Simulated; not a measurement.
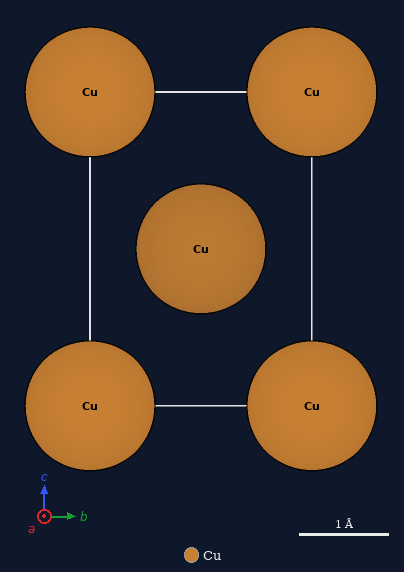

Solid Cu (set up in Immm), before the relaxation. A spheres-only model of the cell of the calculation, seen along the a axis.

Case: uniaxial strain along a of +2.0 %; b, c and atoms relaxed.

Theory: DFT r2SCAN, scalar-relativistic, plane waves, PAW.

Input file:
```yaml
crystal:
  lattice:
    - [1.8240977378, 1.8240977378, 0.0]
    - [-1.7793894599, 1.7793894599, 0.0]
    - [0.0, 0.0, 3.5587789199]
  atoms:
    - { symbol: Cu, position: [0.0, 0.0, 0.0] }
    - { symbol: Cu, position: [0.5, 0.5, 0.5] }
basis:
  ecutwfc: 500
kpoints:
  mp_grid: { grid: [20, 20, 14] }
hamiltonian:
  xc: r2scan
scf:
  occupations: { method: gaussian, width: 0.1 }
output:
  forces: true
  stress: true
  eigenvalues: true
relax:
  adjacent_minimum: "off"
  f_tol: 0.008
  max_steps: 40
  cell: { stress_tol: 0.015, fix: [a, angles] }
```

Command:
```bash
dft run input.yaml --threads 1 --pin off --max-ram 2560MiB --backend cpu --events-out ev --progress --plain --runs-dir out
```

Q: Where does the relaxation end?

A: The atoms keep their places relative to the cell (all moves are under 0.005 Å). Cell: a unchanged at 2.580 Å, b 2.516 → 2.540 Å (+0.9 %), c 3.559 → 3.513 Å (−1.3 %). Volume −0.4 %. Some distances before and after: Cu1–Cu1 2.516 → 2.540 Å, Cu1–Cu2 2.532 → 2.522 Å. The space group, which depends on the tolerance, stays Immm (No. 71). Over 4 accepted moves (5 points after the start) the energy falls by 0.8 meV per atom. All forces vanish by symmetry, so only the cell relaxes. Pressure: −1.47 GPa at the start and −0.92 GPa at the end. The SCF was repeated once at an unchanged geometry on a basis and grid sized afresh for the cell, which shifted the energy by less than 0.05 meV per atom at most.

History of the run:

| step | E − E(0), meV/atom | pressure, GPa | volume, Å³/atom | note |
| --- | --- | --- | --- | --- |
| 0 | 0.00 | -1.47 | 11.551 |  |
| 1 | -0.33 | -1.31 | 11.539 |  |
| 2 | -0.79 | -1.25 | 11.533 |  |
| 3 | -0.83 | -0.82 | 11.502 |  |
| 4 | -0.83 | -0.92 | 11.509 |  |
| 5 | -0.82 | -0.92 | 11.509 | same geometry, new basis |

After the run, drawn alike:

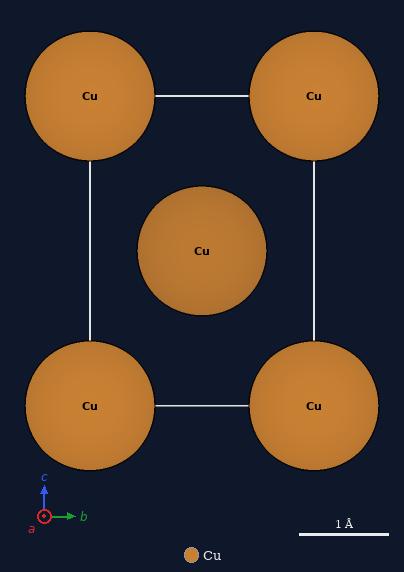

A run of the r2SCAN cell relaxation behind this (2 atoms in its input) needed 6.2 min on one thread of Arm Neoverse V2, with a peak memory of 0.81 GiB. The host was shared, and the program was a development build.
